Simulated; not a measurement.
System: WSe₂, space group P-6m2 (No. 187).

Structure:
```
CELL_PARAMETERS angstrom
3.27090 0.00000 0.00000
-1.63545 2.83268 0.00000
0.00000 0.00000 29.18475
ATOMIC_POSITIONS crystal
W 0.66667 0.33333 0.00000
W 0.33333 0.66667 0.77346
W 0.33333 0.66667 0.22654
Se 0.33333 0.66667 0.05737
Se 0.66667 0.33333 0.83084
Se 0.66667 0.33333 0.28383
Se 0.33333 0.66667 0.94263
Se 0.66667 0.33333 0.71617
Se 0.66667 0.33333 0.16916
```

Calculation: homogeneous strain of a crystal along one Voigt pattern with engineering shear, fractional coordinates fixed, by plane-wave density functional theory with PAW datasets, free energies less that of the undisturbed cell, pressure positive in compression; scalar-relativistic. Level: PBEsol, no spin polarisation.

```json
{"setting": "wave cutoff", "value": "420 eV"}
{"setting": "k mesh", "value": "12×12×1"}
{"setting": "occupations", "value": "Gaussian"}
{"setting": "smearing width", "value": "0.05 eV"}
{"setting": "k shift", "value": "(0, 0, 0) (mesh steps)"}
{"setting": "start", "value": "relaxed"}
{"setting": "strain pattern", "value": "(0, 0, 0, 0, 0, 1) (xx yy zz yz xz xy with engineering shear)"}
```

Describe the result: the energy change, tensile stress summed over the strain pattern and pressure against strain. The strain takes the values −0.04, −0.02, 0.00, 0.01, 0.03.

The energy rises on both sides of the starting structure, which is therefore the lowest of these points. The energy change is 8.98 meV/atom at strain −0.04 and 5.05 meV/atom at 0.03; the lowest computed point is at strain 0.00 (0.00 meV/atom), and no other minimum shows. The tensile stress summed over the strain pattern rises from −2.390 GPa at strain −0.04 to 1.794 GPa at 0.03, and changes sign near 0.00. The pressure goes from 0.125 GPa at strain −0.04 to 0.068 GPa at 0.03, not monotonically, with a low of −0.005 GPa at 0.00, and changes sign near 0.00 and 0.01.

```
strain  energy change (meV/atom)  tensile stress summed over the strain pattern (GPa)  pressure (GPa)
 -0.04                      8.98                                               -2.390           0.125
 -0.02                      2.24                                               -1.197           0.027
  0.00                      0.00                                                0.000          -0.005
  0.01                      0.56                                                0.598           0.003
  0.03                      5.05                                                1.794           0.068
```

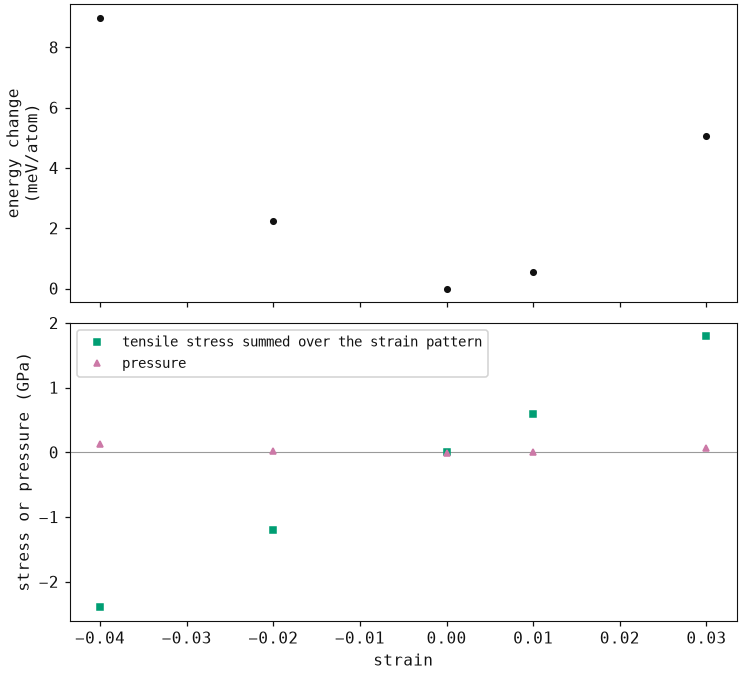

Time and hardware: 5 of the runs behind this (PBEsol single point; inputs of 9 atoms) took 20 to 76 s of wall time each (median 75 s), on 2 threads of Arm Neoverse V2. Launch command: `dft run input.yaml --threads 2 --pin off --max-ram 5120MiB --backend cpu --events-out ev --progress --plain --runs-dir out`. The hosts were shared with other jobs. The program was a development build.
